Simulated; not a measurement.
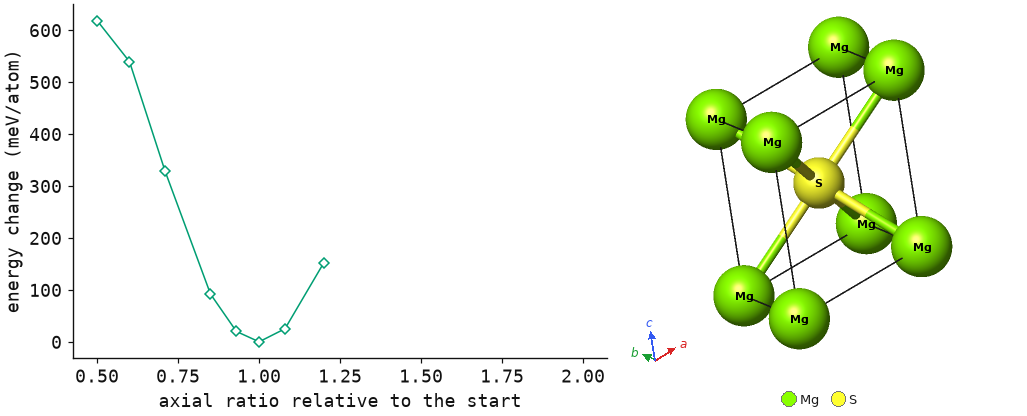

The picture above shows the energy change against relative axial ratio for MgS, space group Fm-3m (No. 225). The cell is drawn beside the plot.

The given structure:
```xyz
2
Lattice="0.0000 2.6016 2.6016 2.6016 0.0000 2.6016 2.6016 2.6016 0.0000" Properties=species:S:1:pos:R:3 pbc="T T T"
Mg    0.0000    0.0000    0.0000
S     2.6016    2.6016    2.6016
```

Calculation: deformation of a crystal at fixed volume, lengths along the axis scaled against those across it, fractional coordinates fixed, by plane-wave density functional theory with PAW datasets, free energies less that of the undisturbed cell; scalar-relativistic. Level: PBE, no spin polarisation.

- wave cutoff: 420 eV
- k mesh: 8×8×8
- occupations: Gaussian
- smearing width: 0.05 eV
- k shift: (0, 0, 0) (mesh steps)
- start: as given
- path: trigonal
- axis direction: (0.5774, 0.5774, 0.5774) (Cartesian unit vector)

The points at relative axial ratio 1.41, 1.70 and 2.00 are left out of the plot. What values does the calculation give there?

| axial ratio relative to the start | energy change (meV/atom) |
| --- | --- |
| 1.41 | 595 |
| 1.70 | 1225 |
| 2.00 | 1587 |

Note: gap closes along the scan on a mesh chosen for the insulator; reference crystal is not relaxed.

Time and hardware: 11 of the runs behind this (PBE single point; inputs of 2 atoms) needed 0.87 to 1.8 s of wall time each (median 1.4 s), on one thread of Arm Neoverse V2. Launch command: `dft run input.yaml --threads 1 --pin off --max-ram 2560MiB --backend cpu --events-out ev --progress --plain --runs-dir out`. The hosts were shared, and the program was a development build.
